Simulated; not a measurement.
System: Ti5Si.

Input file:

```
crystal:
  lattice:
    - [2.5228393509, 1.4565619783, 4.4409048145]
    - [-2.5228393509, 1.4565619783, 4.4409048145]
    - [0.0, -2.9131239567, 4.4409048145]
  atoms:
    - { symbol: Ti, position: [0.15143967, 0.15143967, 0.15143967] }
    - { symbol: Ti, position: [0.60535, 0.39465, 0.0] }
    - { symbol: Ti, position: [0.0, 0.60535, 0.39465] }
    - { symbol: Ti, position: [0.84856033, 0.84856033, 0.84856033] }
    - { symbol: Ti, position: [0.39465, 0.0, 0.60535] }
    - { symbol: Si, position: [0.5, 0.5, 0.5] }
basis:
  ecutwfc: 420
kpoints:
  mp_grid: { grid: [12, 12, 12] }
hamiltonian:
  xc: pbe
scf:
  occupations: { method: gaussian, width: 0.1 }
output:
  forces: true
  stress: true
  eigenvalues: true
  write_density: true
  write_potential: true
  elf: true
  volumetric_format: npy
relax:
  adjacent_minimum: "off"
  f_tol: 0.005
  max_steps: 80
  cell: { stress_tol: 0.05 }
```

Launched as:

```sh
dft run input.yaml --threads 2 --pin off --max-ram 5120MiB --backend cpu --events-out ev --progress --plain --runs-dir out
```

Below, planes, directions and counts refer to the conventional cell (a = 5.05 Å, b = 5.05 Å, c = 13.32 Å, α = 90.00°, β = 90.00°, γ = 120.00°).

Space group R32; a cell that goes back to a database of computed crystals (as listed there, or changed since), not necessarily the ambient phase; computed without spin polarisation.

Method: DFT PBE, scalar-relativistic, plane waves, PAW.

**Predict the valence pseudo-density and electron localisation function between the atoms.**

Ti–Ti (2.84 Å): ρ is about 0.18 e/Å³ halfway; the ELF is about 0.20 at the midpoint (no shared electron pair shows on this line).
The ELF has a maximum of about 0.70 in the space between the atoms, 1.7 Å from four Ti atoms, on no atom or two-centre bond.

**Metal or insulator at this level of theory?**

It is gapless in this calculation (a metal or semimetal).

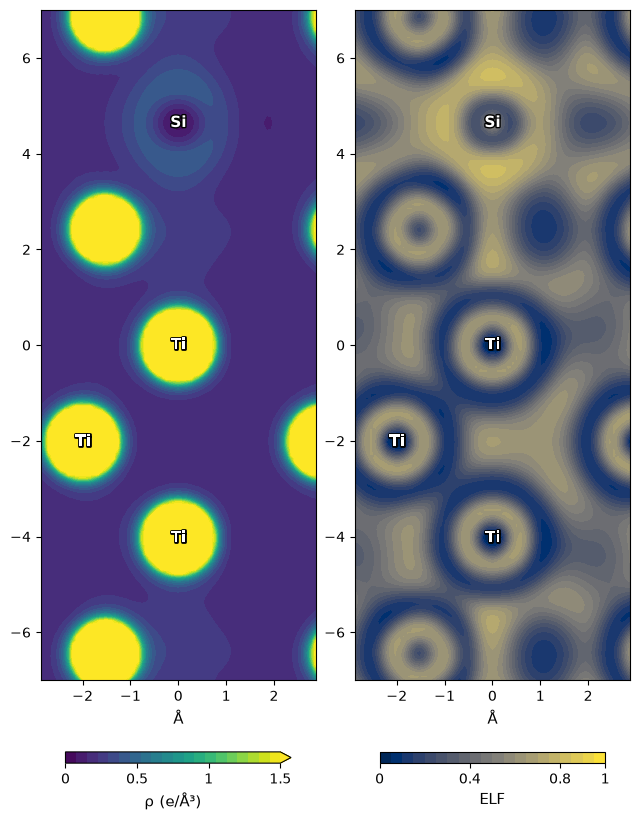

Computed valence pseudo-density and electron localisation function on the (100) plane of the conventional cell, in this order. Atoms just off the plane (Ti, 0.3 Å away) can leave unmarked features too.

Core electrons are frozen (PAW), and the valence fields are smoothed inside the atomic spheres.
